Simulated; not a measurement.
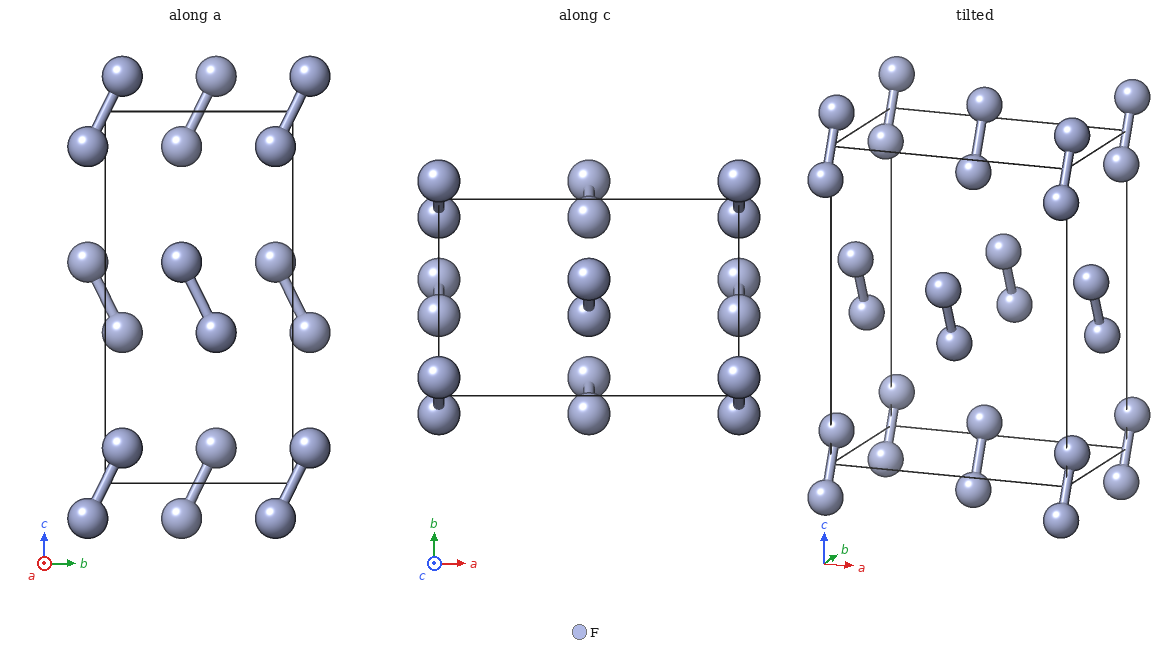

Structure drawing (ball-and-stick), viewed along the a axis, along the c axis and slightly off an axis. Atoms at the boundary of the conventional unit cell (the box) are drawn once for each face, edge or corner they touch. Finite groups of bonded atoms are drawn whole.

Connected in the drawing: F–F up to 1.61 Å (cut-off distances).

Q: How many atoms are there in one cell?

A: 8 (fluorine), counting shared atoms by their share.

Q: Describe the environment of the F atoms.

A: One F.

Q: What is the topology of the bonding, in broad terms?

A: The bonds build separate F2 groups.

It goes back to a structure listed in the Materials Project. Relaxation method: unnamed code, DFT r2SCAN, scalar-relativistic, plane waves, PAW.

The r2SCAN cell relaxation behind this (4 atoms in its input) took 94 s (wall time) on one thread (processor not recorded). The program was a development build.
